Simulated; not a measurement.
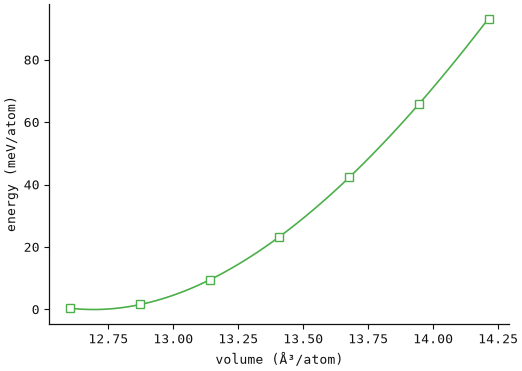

The figure shows the energy against volume for CuPd, space group R-3m (No. 166).

Structure:
```yaml
crystal:
  lattice:
    - [1.35458, 0.78207, 4.21895]
    - [-1.35458, 0.78207, 4.21895]
    - [0.00000, -1.56413, 4.21895]
  atoms:
    - { symbol: Pd, position: [0.50000, 0.50000, 0.50000] }
    - { symbol: Cu, position: [0.00000, 0.00000, 0.00000] }
```

Computed with an electronic-structure code: all-electron LAPW DFT, no spin polarisation; energies at scaled volumes of the given cell, shape and fractions fixed, counted from the fit's minimum, third-order Birch-Murnaghan fit. Level: LDA.

k mesh 11×11×11; occupations Fermi–Dirac; smearing width 0.05 eV; potentials all electron LAPW, scalar relativistic; program settings basis error eV/atom 0.001.

This calculation gives: equilibrium volume 12.69 Å³/atom and bulk modulus 208 GPa.

Now Pd is replaced by Pt on all its sites, which gives CuPt in the same structure. Predict the effect.

The equilibrium volume rises from 12.69 to 13.07 Å³/atom (+3.0 %) and the bulk modulus rises from 208 to 249 GPa (+20 %).

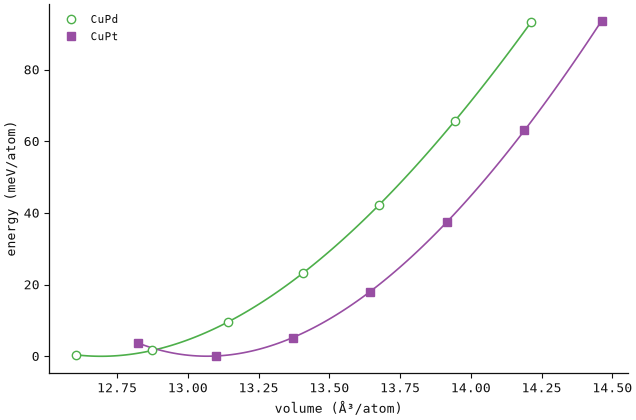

The two results together.

For CuPd, limits of the calculation: the atomic fractions, and in a volume scan the shape, are frozen while scaling, which makes layered, chain and framework solids too stiff.

For CuPt, limits of the calculation: spin-orbit coupling left out, heavy elements; the atomic fractions, and in a volume scan the shape, are frozen while scaling, which makes layered, chain and framework solids too stiff.

V0 and the bulk modulus come from third-order Birch–Murnaghan fits.

Timing: of two timed runs behind this (LDA equation of state; inputs of 2 atoms), the shorter took 5.9 min of wall time and the longer 6.9 min, on one thread of Intel Xeon at 2.7 GHz. The hosts were shared, so the times are rough. The program was a development build.
